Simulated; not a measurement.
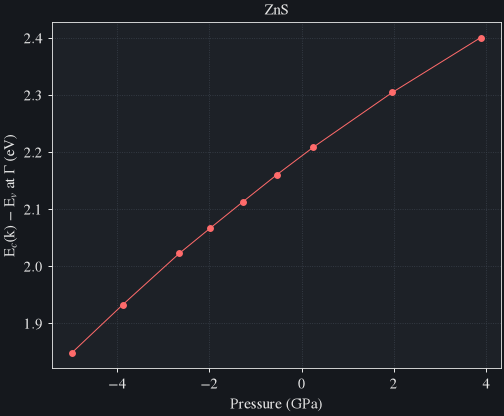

Lowest conduction level at Γ, counted from the valence-band top at Γ.

System: wurtzite ZnS, space group P6_3mc (No. 186), 4 atoms in the cell. The cell is scaled at fixed shape and fractional positions. At 19.60 Å³/atom, a = 3.811 Å, c = 6.234 Å (hexagonal axes). Level of theory: PBEsol, all-electron LAPW, no spin polarisation, no spin-orbit coupling, 8×8×5 k mesh.

How does this level move from −5.0 GPa to 3.9 GPa?

Γ rises by 0.55 eV.

What is the pressure coefficient?

A straight line through the points has a slope of +62 at Γ (meV per GPa).

The values:
```csv
pressure,Γ (eV),volume (Å³/atom)
−5.0 GPa,1.85,20.78
−3.9 GPa,1.93,20.39
−2.7 GPa,2.02,19.99
−2.0 GPa,2.07,19.80
−1.3 GPa,2.11,19.60
−0.5 GPa,2.16,19.41
0.3 GPa,2.21,19.21
2.0 GPa,2.30,18.82
3.9 GPa,2.40,18.43
```

The valence top at Γ is single at −5.0 GPa and twofold at 3.9 GPa, so the reference level changes its character along the series. LDA, GGA and most meta-GGA functionals understate gaps. The usual form of ZnS is zincblende, though both occur.

Cost: 9 timed runs behind this (inputs of 4 atoms) needed 15 to 66 s of wall time each (median 54 s), on one thread of various AMD EPYC, Arm Neoverse and Intel Xeon processors. The hosts were shared, and the program was a development build.
